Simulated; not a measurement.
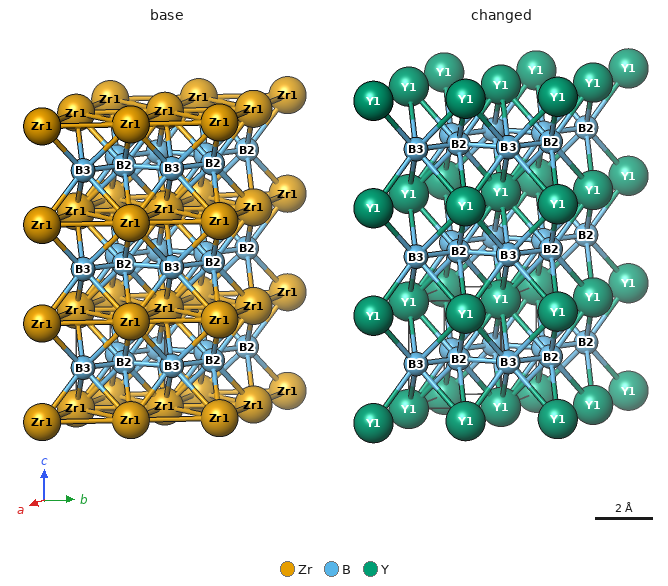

Left: solid ZrB₂ (set up in P6/mmm). Right: the same structure after one change, at the same scale. A ball-and-stick model of the cell of the calculation, repeated 2 × 2 × 3 with one cell outlined, seen slightly off an axis.

These are results of DFT PBE, scalar-relativistic, plane waves, PAW, not measurements. (plane-wave cutoff 420 eV; k-point mesh 15 × 15 × 12; occupations gaussian; smearing width 0.1 eV; no spin polarisation)

### What distinguishes the right structure from the left one?

Every zirconium atom is replaced by yttrium, which gives YB2. Cell and atoms are relaxed again (to zero pressure within 0.1 GPa, forces under 0.01 eV/Å).

### And its effect?

The volume per atom goes from 10.28 to 12.10 Å³. The volume changes by +17.7 %, with a = b 3.171 → 3.295 Å (+3.9 %), c 3.542 → 3.861 Å (+9.0 %). The space group stays P6/mmm (No. 191). It is metallic before and after.

Cost: of two of the runs behind this (PBE cell relaxation; inputs of 3 atoms), the shorter needed 7.5 s of wall time and the longer 36 s, on 1 to 4 threads of Arm Neoverse V2 (where recorded). Some hosts were shared, so the times are rough. The program was a development build.
